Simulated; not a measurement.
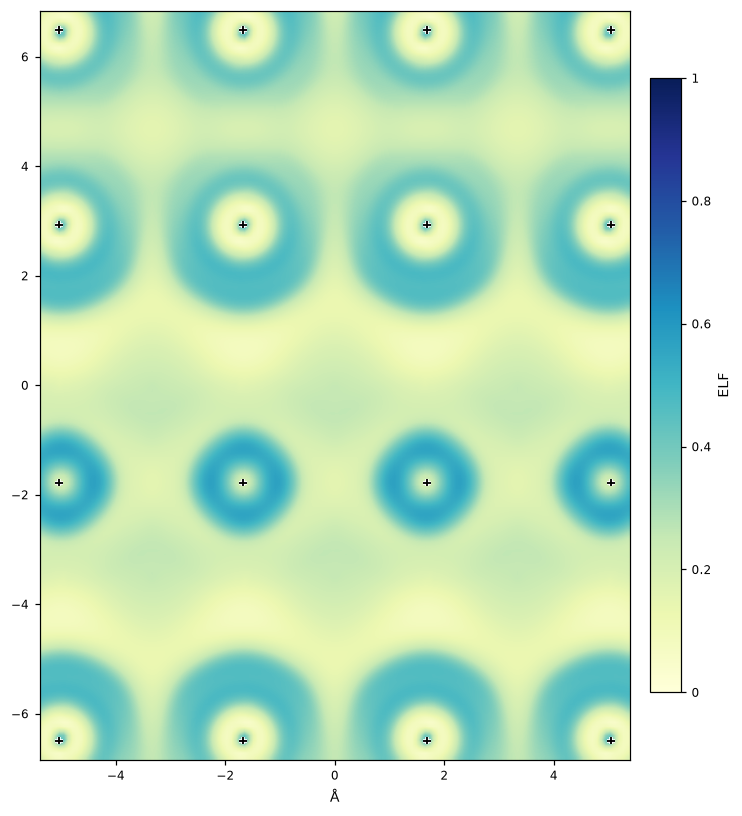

The ELF on a plane through atoms (crosses mark nuclei in the plane).

These are results of Kohn-Sham DFT of a periodic cell, PBE, built-in PAW, not measurements.

Candidates:
A. ZrS, a = 5.25 Å, b = 5.25 Å, c = 5.25 Å, α = 90.00°, β = 90.00°, γ = 90.00°. Space group Fm-3m.
B. Bi$_{2}$Pd, a = 3.36 Å, b = 3.36 Å, c = 12.98 Å, α = 90.00°, β = 90.00°, γ = 90.00°. Space group I4/mmm; computed pressure about 3 GPa in this cell.
C. BaFeO$_{3}$, a = 4.02 Å, b = 4.02 Å, c = 4.02 Å, α = 90.00°, β = 90.00°, γ = 90.00°. Space group Pm-3m; computed pressure about −6 GPa in this cell; spin-polarised.

> Which candidate gave the map?

Candidate B: Bi$_{2}$Pd on the (010) plane of the conventional cell, which holds Bi and Pd. Bi–Bi (3.36 Å): the ELF is about 0.25 at the midpoint: no localised pair shows between them.

Time and hardware: 3 timed runs behind this (PBE single point; inputs of 2 to 5 atoms) needed 1.1 to 10 s of wall time each, on 2 threads of Arm Neoverse V1 or Arm Neoverse V2. The hosts were shared with other jobs. The program was a development build.
